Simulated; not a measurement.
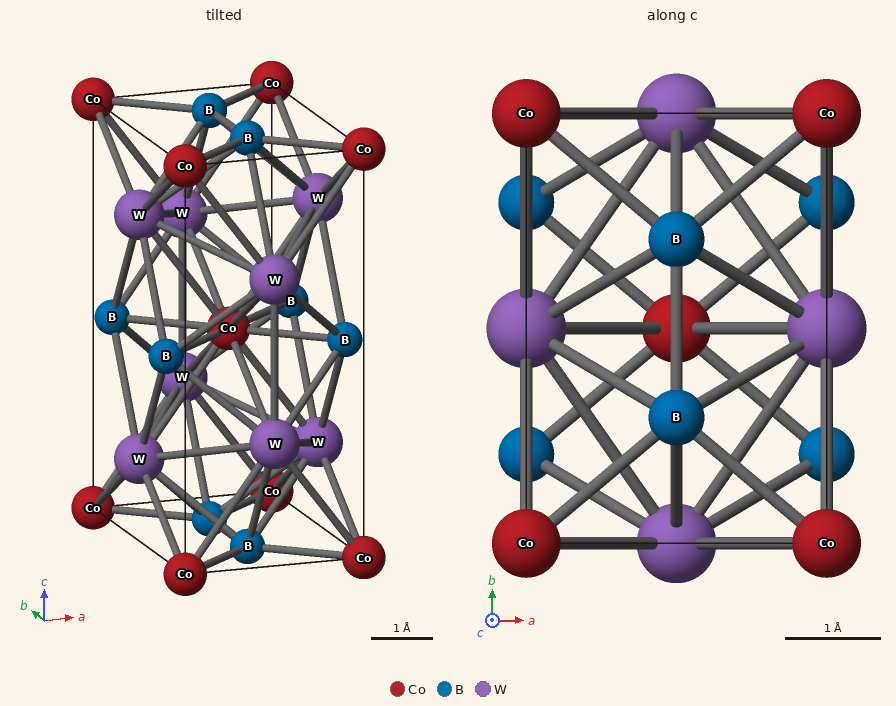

Shown here is a ball-and-stick view of the crystal, taken slightly off an axis and along the c axis. The outline marks the conventional unit cell. Cell: a = 3.16 Å, b = 4.53 Å, c = 7.05 Å, α = 90.00°, β = 90.00°, γ = 90.00°.

The structure was taken from a structure as deposited in the Crystallography Open Database. Earlier steps of the study, as a rule a relaxation of our own, may have changed the cell and positions, so they can lie some per cent off the listed ones. An electronic-structure calculation with the program was run on it.

State composition, symmetry and coordination.

Answer. The structure is one of CoB2W2. Space group Immm (No. 71), lattice body-centred orthorhombic. It has 10 atoms to the cell (2 Co, 4 B, 4 W). By contacts within bonding range, the coordination numbers are Co 12, B 9 and W 15. Some metal-metal contacts may not be counted.

Results below were computed with DFT PBEsol, scalar-relativistic, plane waves, PAW; the settings were plane-wave cutoff 420 eV, k-points about 0.17 Å⁻¹ apart, Gaussian smearing of 0.1 eV, no spin polarisation (a spin-restricted run, not always the ground state).

How large a gap does the method give, if there is one?

Answer. No gap: in this calculation bands cross the Fermi level.

List the Bader charges.

Answer. Co -0.29 e; B -0.67 e; W +0.81 e.

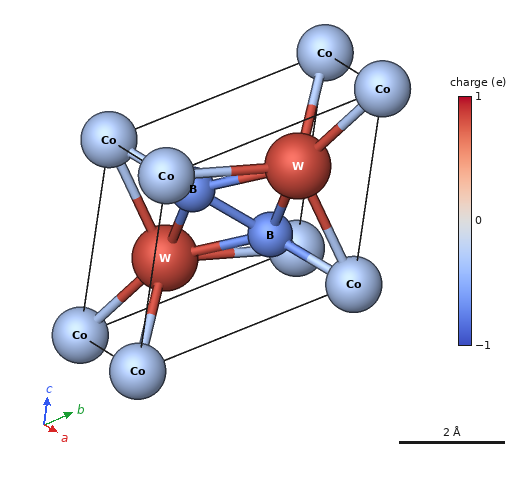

The atoms coloured by those charges. The run's cell of 5 atoms is drawn in a reduced setting, so axes and origin can differ from the first picture.

Is the structure relaxed at this level of theory?

Answer. Yes. All forces vanish to within 0.01 eV/Å. The pressure is 0.0 GPa, close to zero.

A run of the PBEsol single point behind this (5 atoms in its input) took 3.5 min on one thread of Arm Neoverse V1, with a peak memory of 1.5 GiB. The command was `dft run input.yaml --threads 1 --pin off --max-ram 2560MiB --backend cpu --events-out ev --progress --plain --runs-dir out`. The host was shared with other jobs. The program was a development build.
